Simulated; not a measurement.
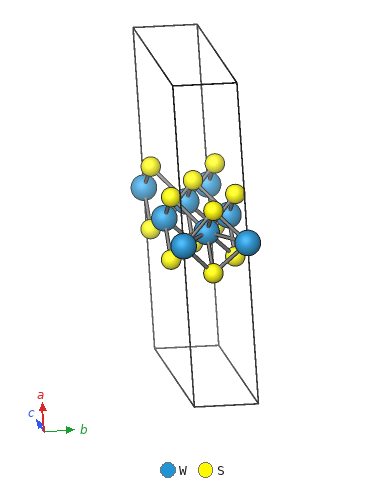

The image is a ball-and-stick drawing of a crystal, viewed from the side at a slight tilt. The cell (the run's own, in a reduced setting) is outlined; an atom on or near a face, edge or corner is repeated at each equivalent position.

WS2, a = 17.24 Å, b = 3.15 Å, c = 10.60 Å, α = 90.00°, β = 99.35°, γ = 95.23°.

The numbers come from DFT PBEsol, scalar-relativistic, plane waves, PAW, using plane waves up to 420 eV, k-points about 0.22 Å⁻¹ apart, Gaussian smearing of 0.05 eV, no spin polarisation.

> How large a gap does the method give, if there is one?

A semiconductor at this level, with a gap of 1.73 eV on the k-mesh (the true edges may lie between mesh points, so the gap can be somewhat smaller).

Its origin is a structure listed in the Materials Project. The crystal was then opened or pressed together across a cut. It was the input of a calculation with the program.

At this level of theory the cell isn't at rest (force components up to 4.0 eV/Å), so its distances can differ from those at equilibrium, the more so the softer the solid.

The PBEsol single point behind this (12 atoms in its input) took 31 s of wall time on 2 threads of Intel Xeon 6975P-C (Granite Rapids), with a peak memory of 1.2 GiB. Command: `dft run input.yaml --threads 2 --pin off --max-ram 5120MiB --backend cpu --events-out ev --progress --plain --runs-dir out`. The host was shared, so the time is rough. The program was a development build.
